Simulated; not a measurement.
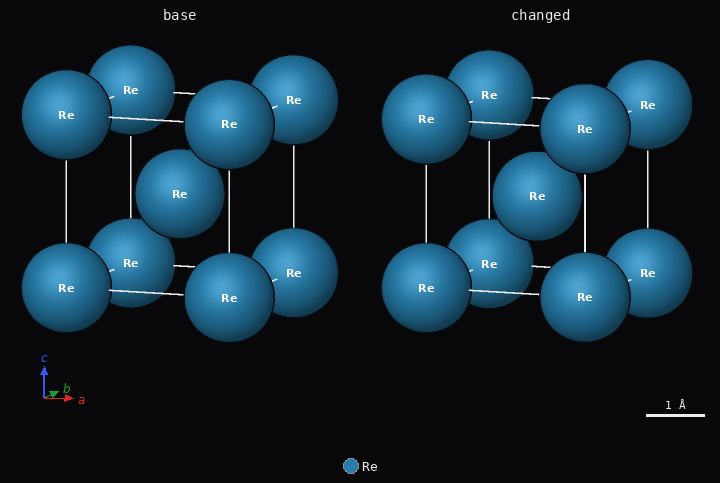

Left: a symmetric starting cell of Re (made from another compound by putting Re in place of W). Right: the same structure after one change, at the same scale. A spheres-only model of the conventional cell (2 times the calculation's cell), seen slightly off an axis. Lengths and directions refer to the drawn axes.

Level of theory: DFT PBE, scalar-relativistic, plane waves, PAW. Settings: plane-wave cutoff 420 eV; k-point mesh 20 × 20 × 20; occupations gaussian; smearing width 0.1 eV; no spin polarisation.

Q: What distinguishes the right structure from the left one?

A: All lengths are scaled by −2.5 % (volume −7.4 %), the atoms keeping their fractional coordinates. No relaxation follows. The starting cell wasn't computed here and needn't be at equilibrium, so the pressure needn't be due to the change alone.

Q: How do the computed properties respond?

A: The pressure is 58.3 GPa (not all of it need come from the change, since the unchanged cell can be under pressure at this level too). All forces vanish by symmetry. Some distances before and after: Re–Re 2.654 → 2.587 Å. The space group stays Im-3m (No. 229).

Timing: the PBE single point behind this needed 4.9 s of wall time on one thread (processor not recorded). The program was a development build.
